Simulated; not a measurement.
# RuN (F-43m): convergence with wavefunction cutoff

Aim: find how far wavefunction cutoff must go before the results for RuN settle, at PBE. This setting moves, with any that are tied to it; all else stays.

Everything below comes from runs of the program. Logs are shortened: lines on timing, memory, paths and dates and some standing lists are left out, and cuts for length are marked.

### Step 1. The crystal as given

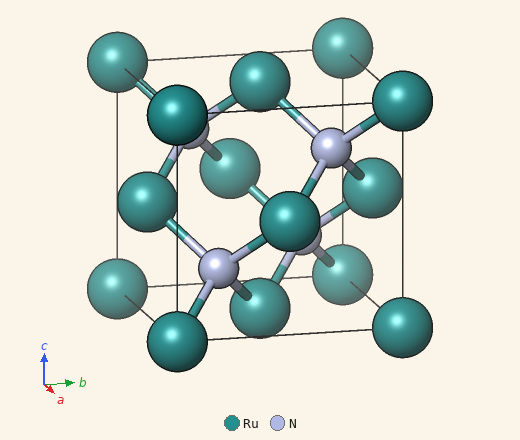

The structure, seen slightly off an axis (ruthenium teal, nitrogen light blue).

The cell comes from a database or a generator and needn't be the stable form of this composition.

### Step 2. With wavefunction cutoff 200 eV

input.yaml

```yaml
crystal:
  lattice:
    - [0.0, 2.282137, 2.282137]
    - [2.282137, 0.0, 2.282137]
    - [2.282137, 2.282137, 0.0]
  atoms:
    - { symbol: Ru, position: [0.0, 0.0, 0.0] }
    - { symbol: "N", position: [0.25, 0.25, 0.25] }
hamiltonian:
  xc: pbe
  pseudopotentials: { kind: paw_fr }
magnetization:
  noncollinear: true
  spin_orbit: true
kpoints:
  mp_grid: { grid: [8, 8, 8] }
scf:
  occupations: { method: gaussian, width: 0.05 }
output:
  forces: true
  stress: true
  eigenvalues: true
basis:
  ecutwfc: "200 eV"
```

Potentials or basis: built-in PAW.

Launch:

```console
dft run input.yaml --threads 2 --pin off --max-ram 5632MiB --backend cpu --events-out ev --progress --plain --runs-dir out
```

Standard output:

```text
Warning: basis.ecutwfc = 200 eV is below the records' recommended 420 eV, and the density's cutoff is lower with it unless basis.ecutrho_ratio is high enough to keep the records' density cutoff: compare with a run at a higher cutoff
Warning: RAYON_NUM_THREADS=2 ignored (pool sized by the plan → 2); use --threads N
Engine: dft, x86_64-unknown-linux-gnu
Pseudopotentials: kind: paw_fr
Pseudopotential: Ru, paw_fr, valence charge 16, recommended cutoff 420 eV (normal), Ru.paw#standard-fr
Pseudopotential: N, paw_fr, valence charge 5, recommended cutoff 420 eV (normal), N.paw#standard-fr
Functional definition: PBE
  parameter kappa = 0.804
  parameter beta = 0.06672455060314922
  exchange = pbe_x(kappa = kappa, mu = beta*pi^2/3)
  correlation = pbe_c(beta = beta)
non-collinear run that drives no moment, with spin-orbit: no starting moment large enough to seed its density (crystal.atoms[].spin), no starting occupations that ask for one, no magnetisation constraint and no magnetic field, so the semilocal B_xc is pinned to zero
Crystal: 2 atoms, lattice volume = 23.771 Å³
Basis set: ecut = 200 eV, 169 PW (Γ), exchange–correlation on 30×30×30 points (8 copies of the dense FFT grid, shifted against one another)
Bands: 30, of which v1, the nominal top of the filled ones, is band 21 counted from 1 (20 counted from 0)
Symmetry: 24 space group operations + 24 with time reversal
Magnetic group: BNS 216.75 (UNI 1577), of the structure as read, at distance tolerance 2.9e-5 Å
k-points: 29 of 512 (time reversal used)
Projection manifold: j_resolved (fully-relativistic pseudo-atomic orbitals)
Non-local potential: Ru, projectors of the file, l = 0: 3, l = 1: 4, l = 2: 4, l = 3: 2
Non-local potential: N, projectors of the file, l = 0: 2, l = 1: 4, l = 2: 2
PAW form: soft (Blöchl's): semilocal exchange-correlation on the pseudo side does not see the compensation charge
PAW one-centre angular grid: Ru, 590 points (default); XC on 64 Gauss nodes
PAW one-centre angular grid: N, 110 points (default); XC on 64 Gauss nodes
Initial density: superposition of atomic densities (chi_scale 0.1, normalization cell, long waves kept (reshape's long-wave potential 0.00 eV rms))
Initial wavefunctions: pseudopotential atomic-orbital guess
Functional: x = pbe(κ = 0.804, μ = 0.2195149727645171), c = pbe(β = 0.06672455060314922)
SCF iter   1: F=—  HF=-6253.964518 eV  |F-HF|=—  |Δ(HF+E_count)|=         —  Δρ=1.71e-1  dr2=5.30e0  dr2_m=0.00e0 (ungated)  ethr=3.10e-3  |M|=0.00e0 ∫|m|=0.00e0 μB  |m|>n=0.0e0 m-floor=0.0e0 τ_xc=0.0e0  β_m=0.30  ⟨swp⟩=6.2  Hψ=4100  notcnv=0  defer=10
preconditioner: auto → none  [metal: Δε(μ)=0.016 eV  Ē_g=11.644 eV  σ=0.050 eV  W_gap=0.18  n_scr=8 (ndim 8)  ℏωp=27.5 eV  f_vac=0.000  D(μ)=2.83/eV (n_scr^D=50)  sad-step TF]
SCF iter   2: F=—  HF=-6252.966083 eV  |F-HF|=—  |Δ(HF+E_count)|=   9.98e-1  Δρ=1.05e-1  dr2=1.48e0  dr2_m=0.00e0 (ungated)  ethr=3.10e-3  |M|=0.00e0 ∫|m|=0.00e0 μB  |m|>n=0.0e0 m-floor=0.0e0 τ_xc=0.0e0  β_m=0.47  ⟨swp⟩=3.0  Hψ=1858  notcnv=0  defer=88
SCF iter   3: F=—  HF=-6252.535056 eV  |F-HF|=—  |Δ(HF+E_count)|=   4.31e-1  Δρ=2.61e-2  dr2=7.04e-2  dr2_m=0.00e0 (ungated)  ethr=3.10e-3  |M|=0.00e0 ∫|m|=0.00e0 μB  |m|>n=0.0e0 m-floor=0.0e0 τ_xc=0.0e0  β_m=0.51  ⟨swp⟩=2.0  Hψ=1564  notcnv=0  defer=88
SCF iter   4: F=—  HF=-6252.528804 eV  |F-HF|=—  |Δ(HF+E_count)|=   6.25e-3  Δρ=7.57e-3  dr2=7.25e-3  dr2_m=0.00e0 (ungated)  ethr=3.35e-4  |M|=0.00e0 ∫|m|=0.00e0 μB  |m|>n=0.0e0 m-floor=0.0e0 τ_xc=0.0e0  β_m=0.59  ⟨swp⟩=3.0  Hψ=1862  notcnv=0  defer=90
SCF iter   5: F=—  HF=-6252.530615 eV  |F-HF|=—  |Δ(HF+E_count)|=   1.81e-3  Δρ=1.14e-3  dr2=1.01e-4  dr2_m=0.00e0 (ungated)  ethr=3.45e-5  |M|=0.00e0 ∫|m|=0.00e0 μB  |m|>n=0.0e0 m-floor=0.0e0 τ_xc=0.0e0  β_m=0.73  ⟨swp⟩=2.4  Hψ=1287  notcnv=0  defer=90
SCF iter   6: F=—  HF=-6252.530764 eV  |F-HF|=—  |Δ(HF+E_count)|=   1.49e-4  Δρ=4.11e-4  dr2=4.85e-5  dr2_m=0.00e0 (ungated)  ethr=4.81e-7  |M|=0.00e0 ∫|m|=0.00e0 μB  |m|>n=0.0e0 m-floor=0.0e0 τ_xc=0.0e0  β_m=0.67  ⟨swp⟩=2.0  Hψ=1369  notcnv=0  defer=90
SCF iter   7: F=—  HF=-6252.530755 eV  |F-HF|=—  |Δ(HF+E_count)|=   8.76e-6  Δρ=2.71e-5  dr2=1.61e-7  dr2_m=0.00e0 (ungated)  ethr=2.31e-7  |M|=0.00e0 ∫|m|=0.00e0 μB  |m|>n=0.0e0 m-floor=0.0e0 τ_xc=0.0e0  β_m=0.82  ⟨swp⟩=2.0  Hψ=1056  notcnv=0  defer=90
SCF iter   8: F=-6252.530755 eV  HF=-6252.530755 eV  |F-HF|=1.12e-9  |Δ(HF+E_count)|=   2.56e-8  Δρ=3.04e-6  dr2=2.20e-9  dr2_m=0.00e0 (ungated)  ethr=4.76e-10  |M|=0.00e0 ∫|m|=0.00e0 μB  |m|>n=0.0e0 m-floor=0.0e0 τ_xc=0.0e0  ⟨swp⟩=7.8  Hψ=3300  notcnv=0
SCF 1 converged in 8 iterations: F = -6252.530755 eV  dr2 = 2.20e-9
SCF converged after 8 iterations
Magnetization: |M| = 0.0000 μB,  M = (+0.0000, +0.0000, +0.0000) μB
Absolute magnetization: 0.0000 μB (∫|m|)
  site 0: m = (+0.0000, +0.0000, +0.0000) μB, |m| = 0.0000 μB  (R = 0.82 Å)
  site 1: m = (+0.0000, +0.0000, +0.0000) μB, |m| = 0.0000 μB  (R = 0.82 Å)
Free energy (F): -6252.530755 eV
Harris-Foulkes:  -6252.530755 eV  (|F-HF|=1.12e-9)
Internal energy: -6252.527067 eV  (E = F + TS)
E sigma→0 (E₀):  -6252.528911 eV
Entropy (-TS):   -0.003688 eV (-1.844 meV/atom)
Fermi energy:    16.507535 eV
--- Per-component energies (eV) ---
  E_band       = -150.951943
  E_kinetic    = 667.352371
  E_local      = -1788.561086  (includes V_loc(G=0)·N_el)
  E_nonlocal   = 352.528797
  E_hartree    = 583.924748
  E_xc         = -256.101442
  E_vxc        = -322.671583  (∫ρ·V_xc dr)
  E_paw        = -3576.990844  (= ΣΔE_a)
  E_vpaw       = -227.444932  (= ΣTr[D̂ρ^β])
  E_aug_tail   = -0.003938  (compensation charges beyond the density's cutoff)
  E_ewald      = -2234.675672
  E_smearing   = -0.003688  (= −TS)
  E_closure    = 0.000000  (closes the sum)
  Σ components = -6252.530755   (vs F -6252.530755, Δ=0.00e0)
--- Forces (eV/Å), atoms counted from 1 ---
  atom   1  Ru     0.00000000    -0.00000000     0.00000000
  atom   2  N      0.00000000     0.00000000    -0.00000000
  max |Σ_I F_I| component: 2.78e-16 eV/Å
--- Stress (GPa, compression-positive) ---
       21.243271       0.000000       0.000000
        0.000000      21.243271      -0.000000
        0.000000      -0.000000      21.243271
  P = ⅓ Tr σ = 21.2433 GPa (212.433 kbar)
--- Band table (eV; the first three rows and the last of 29) ---
  k-point 0: bands = ["-58.7654", "-58.7654", "-30.5148", "-30.5148", "-27.0398", "-27.0398", "-27.0398", "-27.0398", "-1.0620", "-1.0620", "9.0574", "9.0574", "9.0574", "9.0574", "9.1266", "9.1266", "14.2379", "14.2379", "14.2379", "14.2379", "17.3170", "17.3170", "20.5482", "20.5482", "20.5482", "20.5482", "20.6709", "20.6709", "30.8033", "30.8033"]
  k-point 1: bands = ["-58.7629", "-58.7629", "-30.2313", "-30.2313", "-26.7735", "-26.7735", "-26.7669", "-26.7669", "-0.9192", "-0.9192", "9.1407", "9.1407", "9.3408", "9.3636", "9.4080", "9.4080", "14.6573", "14.6834", "14.6834", "14.7379", "17.9608", "17.9608", "20.5913", "20.5913", "20.9086", "21.0011", "21.0418", "21.0418", "29.2284", "29.2284"]
  k-point 2: bands = ["-58.7582", "-58.7582", "-30.2191", "-30.2191", "-26.8079", "-26.8079", "-26.7269", "-26.7269", "-0.5865", "-0.5865", "9.2282", "9.2282", "9.5919", "9.6288", "9.6788", "9.6788", "14.6423", "14.6529", "14.6529", "14.7700", "18.3735", "18.3735", "20.4837", "20.6197", "20.6197", "20.6211", "20.9476", "20.9476", "26.6634", "26.6634"]
  k-point 28: bands = ["-58.7461", "-58.7461", "-30.3151", "-30.2963", "-26.9166", "-26.8736", "-26.8620", "-26.8479", "0.0305", "0.1129", "9.2972", "9.3583", "10.7777", "10.7865", "11.5859", "11.6011", "13.6102", "13.7273", "14.3301", "14.5652", "15.9741", "16.0057", "17.1841", "17.2771", "19.1011", "19.3437", "26.7309", "26.7321", "27.8637", "27.9431"]
```

Run time: 2.2 s. Hardware: 2 threads of Intel Xeon at 2.50GHz (Skylake/Cascade Lake), shared host; peak memory 0.33 GiB.

Results:

```yaml
Free_energy: -6252.5308 eV
Pressure: 21.2 GPa
Band_gap_on_the_k_mesh: none (metal or under the smearing width)
```

### Step 3. With wavefunction cutoff 250 eV

input.yaml, as its differences from that of step 2:

```diff
@@ -23,2 +23,2 @@
 basis:
-  ecutwfc: "200 eV"
+  ecutwfc: "250 eV"
```

Potentials or basis: built-in PAW.

Launch:

```console
dft run input.yaml --threads 2 --pin off --max-ram 5632MiB --backend cpu --events-out ev --progress --plain --runs-dir out
```

Run time: 2.5 s. Hardware: 2 threads of Intel Xeon at 2.50GHz (Skylake/Cascade Lake), shared host; peak memory 0.34 GiB.

Results:

```
Free energy            : -6261.4147 eV
Pressure               : -11.4 GPa
Band gap on the k mesh : none (metal or under the smearing width)
```

### Step 4. With wavefunction cutoff 300 eV

input.yaml, as its differences from that of step 3:

```diff
@@ -23,2 +23,2 @@
 basis:
-  ecutwfc: "250 eV"
+  ecutwfc: "300 eV"
```

Launch:

```console
dft run input.yaml --threads 2 --pin off --max-ram 5632MiB --backend cpu --events-out ev --progress --plain --runs-dir out
```

Wall time 2.8 s (2 threads of Intel Xeon at 2.50GHz (Skylake/Cascade Lake), shared host); peak memory 0.35 GiB.

Results:

```
Free energy            : -6263.2804 eV
Pressure               : -4.1 GPa
Band gap on the k mesh : none (metal or under the smearing width)
```

### Step 5. With wavefunction cutoff 350 eV

input.yaml, as its differences from that of step 4:

```diff
@@ -23,2 +23,2 @@
 basis:
-  ecutwfc: "300 eV"
+  ecutwfc: "350 eV"
```

Launch:

```console
dft run input.yaml --threads 2 --pin off --max-ram 5632MiB --backend cpu --events-out ev --progress --plain --runs-dir out
```

Wall time 3.5 s (2 threads of Intel Xeon at 2.50GHz (Skylake/Cascade Lake), shared host); peak memory 0.36 GiB.

Results:

```
Free energy            : -6263.6672 eV
Pressure               : -2.9 GPa
Band gap on the k mesh : none (metal or under the smearing width)
```

### Step 6. With wavefunction cutoff 400 eV

input.yaml, as its differences from that of step 5:

```diff
@@ -23,2 +23,2 @@
 basis:
-  ecutwfc: "350 eV"
+  ecutwfc: "400 eV"
```

Potentials or basis: built-in PAW.

Launch:

```console
dft run input.yaml --threads 2 --pin off --max-ram 5632MiB --backend cpu --events-out ev --progress --plain --runs-dir out
```

Run time: 3.9 s. Hardware: 2 threads of Intel Xeon at 2.50GHz (Skylake/Cascade Lake), shared host; peak memory 0.38 GiB.

Results (log left out):

| Item | Value |
| --- | --- |
| Free energy | -6263.7293 eV |
| Pressure | -3.0 GPa |
| Band gap on the k mesh | none (metal or under the smearing width) |

### Step 7. With wavefunction cutoff 450 eV

input.yaml, as its differences from that of step 6:

```diff
@@ -23,2 +23,2 @@
 basis:
-  ecutwfc: "400 eV"
+  ecutwfc: "450 eV"
```

Launch:

```console
dft run input.yaml --threads 2 --pin off --max-ram 5632MiB --backend cpu --events-out ev --progress --plain --runs-dir out
```

Wall time 4.3 s (2 threads of Intel Xeon at 2.50GHz (Skylake/Cascade Lake), shared host); peak memory 0.39 GiB.

Results (log left out):

```yaml
Free_energy: -6263.7405 eV
Pressure: -2.9 GPa
Band_gap_on_the_k_mesh: none (metal or under the smearing width)
```

### Step 8. With wavefunction cutoff 500 eV

input.yaml, as its differences from that of step 7:

```diff
@@ -23,2 +23,2 @@
 basis:
-  ecutwfc: "450 eV"
+  ecutwfc: "500 eV"
```

Launch:

```console
dft run input.yaml --threads 2 --pin off --max-ram 5632MiB --backend cpu --events-out ev --progress --plain --runs-dir out
```

Wall time 4.7 s (2 threads of Intel Xeon at 2.50GHz (Skylake/Cascade Lake), shared host); peak memory 0.4 GiB.

Results (log left out):

- Free energy: -6263.7430 eV
- Pressure: -2.9 GPa
- Band gap on the k mesh: none (metal or under the smearing width)

### Step 9. With wavefunction cutoff 600 eV

input.yaml, as its differences from that of step 8:

```diff
@@ -23,2 +23,2 @@
 basis:
-  ecutwfc: "500 eV"
+  ecutwfc: "600 eV"
```

Potentials or basis: built-in PAW.

Launch:

```console
dft run input.yaml --threads 2 --pin off --max-ram 5632MiB --backend cpu --events-out ev --progress --plain --runs-dir out
```

Run time: 5.8 s. Hardware: 2 threads of Intel Xeon at 2.50GHz (Skylake/Cascade Lake), shared host; peak memory 0.43 GiB.

The run converged. Its results:

```yaml
Free_energy: -6263.7440 eV
Pressure: -2.9 GPa
Band_gap_on_the_k_mesh: none (metal or under the smearing width)
```

### Step 10. With wavefunction cutoff 800 eV

input.yaml, as its differences from that of step 9:

```diff
@@ -23,2 +23,2 @@
 basis:
-  ecutwfc: "600 eV"
+  ecutwfc: "800 eV"
```

Launch:

```console
dft run input.yaml --threads 2 --pin off --max-ram 5632MiB --backend cpu --events-out ev --progress --plain --runs-dir out
```

Run time: 7.9 s. Hardware: 2 threads of Intel Xeon at 2.50GHz (Skylake/Cascade Lake), shared host; peak memory 0.49 GiB.

Results (log left out):

```
Free energy            : -6263.7447 eV
Pressure               : -2.9 GPa
Band gap on the k mesh : none (metal or under the smearing width)
```

### Step 11. The series at a glance

```tsv
wavefunction cutoff	energy less the tightest run, at zero smearing (meV/atom)	pressure (GPa)	SCF cycles	CPU time (s)	peak memory (GiB)
200 eV	5607.15	21.24	8	3.8	0.33
250 eV	1164.98	-11.41	8	4.3	0.34
300 eV	232.15	-4.06	8	4.8	0.35
350 eV	38.73	-2.86	7	6.2	0.36
400 eV	7.68	-2.95	7	7.1	0.38
450 eV	2.12	-2.94	7	7.8	0.39
500 eV	0.85	-2.94	7	8.3	0.4
600 eV	0.34	-2.94	7	11	0.43
800 eV	0.00	-2.94	7	15	0.49
```

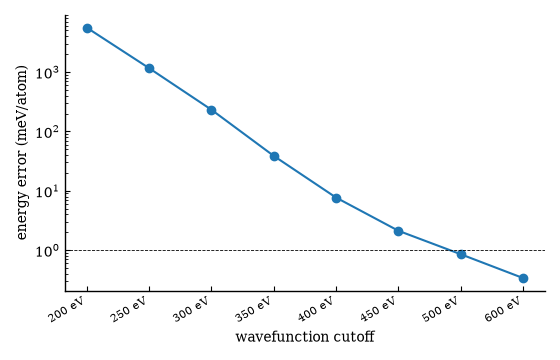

Size of the energy error against the tightest run, which is left out; errors under 0.01 meV/atom are drawn at 0.01, and the dashed line marks 1 meV/atom.

Against the tightest run, the energy stays within 1 meV/atom from 500 eV on; the pressure stays within 0.1 GPa from 350 eV on. The tightest run that finished is the yardstick and may itself not be fully converged.
